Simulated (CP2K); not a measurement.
# A series of single points on NbB₂

System: NbB₂ (P6/mmm, 3 atoms in the cell).
Method: Kohn-Sham DFT of a periodic cell, PBEsol, GTH-PBE with UZH-TZVP basis, no spin polarisation (CP2K 2026.2).

The 6 runs differ only in the geometry, by an even scaling of the cell at fixed fractional positions. The structure derives from an entry of the Crystallography Open Database.

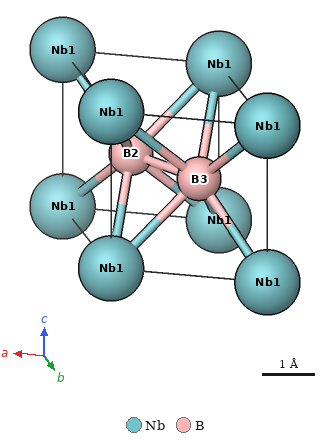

Figure 1. The structure of run 4 (ball-and-stick view of the cell of the calculation, seen at an oblique angle; atoms are numbered from 1 in the order of the input).

**Input of run 4**
```
&GLOBAL
  PROJECT nbb2_eos
  RUN_TYPE ENERGY_FORCE
  PRINT_LEVEL LOW
&END GLOBAL
&FORCE_EVAL
  METHOD QS
  STRESS_TENSOR ANALYTICAL
  &DFT
    BASIS_SET_FILE_NAME BASIS_MOLOPT_UZH
    POTENTIAL_FILE_NAME POTENTIAL_UZH
    WFN_RESTART_FILE_NAME previous-RESTART.kp
    &MGRID
      CUTOFF 450
      REL_CUTOFF 60
      NGRIDS 5
    &END MGRID
    &QS
      METHOD GPW
      EPS_DEFAULT 1.0E-10
    &END QS
    &KPOINTS
      SCHEME MONKHORST-PACK 10 10 8
      GAMMA_CENTERED T
      SYMMETRY T
      SYMMETRY_BACKEND SPGLIB
    &END KPOINTS
    &SCF
      SCF_GUESS RESTART
      EPS_SCF 1.0E-6
      MAX_SCF 100
      ADDED_MOS 15
      CHOLESKY OFF
      EPS_EIGVAL 1.0E-7
      &DIAGONALIZATION ON
        ALGORITHM STANDARD
      &END DIAGONALIZATION
      &MIXING ON
        METHOD BROYDEN_MIXING
        ALPHA 0.4
        BETA 1.5
        NBUFFER 8
      &END MIXING
      &SMEAR ON
        METHOD FERMI_DIRAC
        ELECTRONIC_TEMPERATURE 580.23
      &END SMEAR
    &END SCF
    &XC
      &XC_FUNCTIONAL
        &GGA_X_PBE_SOL
        &END GGA_X_PBE_SOL
        &GGA_C_PBE_SOL
        &END GGA_C_PBE_SOL
      &END XC_FUNCTIONAL
    &END XC
    &PRINT
      &KPOINTS ON
      &END KPOINTS
      &MULLIKEN ON
      &END MULLIKEN
      &MO ON
        ENERGIES T
        OCCUPATION_NUMBERS T
        &EACH
          QS_SCF 0
        &END EACH
        ADD_LAST NUMERIC
      &END MO
    &END PRINT
  &END DFT
  &SUBSYS
    &CELL
      A 3.1064376817 0.0000000000 0.0000000000
      B -1.5532188409 2.6902539476 0.0000000000
      C 0.0000000000 0.0000000000 3.3278946778
      PERIODIC XYZ
    &END CELL
    &COORD
      Nb  0.0000000000 0.0000000000 0.0000000000
      B   1.5532188410 0.8967513158 1.6639473389
      B   -0.0000000002 1.7935026318 1.6639473389
    &END COORD
    &KIND Nb
      BASIS_SET TZVP-MOLOPT-PBE-GTH-q13
      POTENTIAL GTH-PBE-q13
    &END KIND
    &KIND B
      BASIS_SET TZVP-MOLOPT-PBE-GTH-q3
      POTENTIAL GTH-PBE-q3
    &END KIND
    &PRINT
      &ATOMIC_COORDINATES ON
      &END ATOMIC_COORDINATES
      &CELL ON
      &END CELL
    &END PRINT
  &END SUBSYS
  &PRINT
    &FORCES ON
    &END FORCES
    &STRESS_TENSOR ON
    &END STRESS_TENSOR
  &END PRINT
&END FORCE_EVAL
```

Command:
```bash
OMP_NUM_THREADS=1 cp2k.psmp -i nbb2_eos.inp -o nbb2_eos.out
```

Lattice vectors (Å) and fractional positions of run 4:
```
   3.106438    0.000000    0.000000
  -1.553219    2.690254    0.000000
   0.000000    0.000000    3.327895
Nb  0.000000  0.000000  0.000000
B   0.666667  0.333333  0.500000
B   0.333333  0.666667  0.500000
```

Run 3 differs from it as follows:
```diff
-      A 3.1064376817 0.0000000000 0.0000000000
-      B -1.5532188409 2.6902539476 0.0000000000
-      C 0.0000000000 0.0000000000 3.3278946778
+      A 3.0652879665 0.0000000000 0.0000000000
+      B -1.5326439833 2.6546172490 0.0000000000
+      C 0.0000000000 0.0000000000 3.2838114120
-      B   1.5532188410 0.8967513158 1.6639473389
-      B   -0.0000000002 1.7935026318 1.6639473389
+      B   1.5326439834 0.8848724162 1.6419057060
+      B   -0.0000000002 1.7697448328 1.6419057060
```

**Results, with one run withheld**

| run | volume per atom (Å³) | free energy per atom, from the lowest run given (meV) | pressure (GPa) |
| --- | --- | --- | --- |
| 1 | 8.543 | 47.85 | 25.31 |
| 2 | 8.725 | 23.74 | 17.32 |
| 3 | 8.907 | ? | ? |
| 4 | 9.271 | 0.00 | −2.42 |
| 5 | 9.452 | 5.85 | −7.81 |
| 6 | 9.634 | 17.53 | −12.70 |

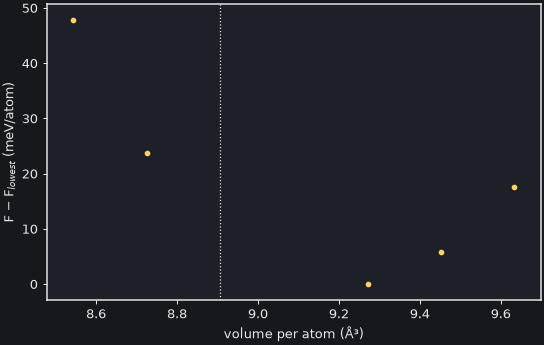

Figure 2. Free energy per atom of the runs given; the dotted line marks run 3.

Estimate the energy of run 3 from the others.

A cubic polynomial in V^(−2/3) (the Birch–Murnaghan form), fitted to the 5 runs given, misses them by at most 0.01 meV per atom. With x = V^(−2/3) − 0.22928 Å⁻², it reads F = 0.18956 + 1062.3 x + 3.7044e+05 x² − 97650 x³ (meV per atom). At run 3 it gives 8.25 meV per atom, and the run itself gives 8.25. The slope of the fit gives a pressure −dF/dV of 10.08 GPa there, and the run prints 10.08 GPa. The fit has its minimum at 9.195 Å³ per atom, where V d²F/dV² gives 298 GPa. Cell shape and fractional positions are held, so this is the stiffness under even scaling; the relaxed bulk modulus wasn't computed.

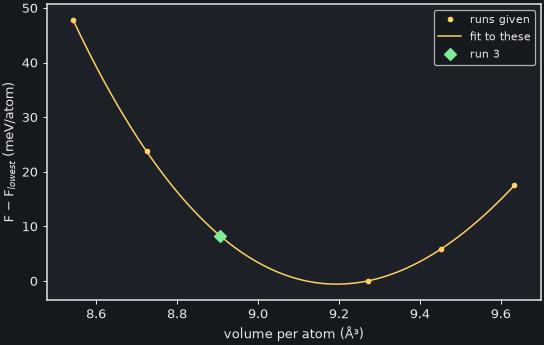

Figure 3. The fit and the withheld run.

**Some lines of the output (run 3)**
```
[...]
 CELL| Volume [angstrom^3]:                                            26.720920
 CELL_REF| Volume [angstrom^3]:                                        26.720920
                        Smear method:                                FERMI_DIRAC
  Step     Update method      Time    Convergence         Total energy    Change
  Fermi energy:                                                 0.57813833876873
  Total energy:                                               -62.29688558925919
  Total energy (extrapolated to T->0):                        -62.29670826042759
 MO| E(Fermi):            0.578138 a.u.         15.731944 eV
```

Cost: 6 timed runs behind this (PBEsol single point; inputs of 3 atoms) needed 81 s to 1.9 min of wall time each (median 1.7 min), on one thread of Intel Xeon 6975P-C (Granite Rapids). The hosts were shared with other jobs.
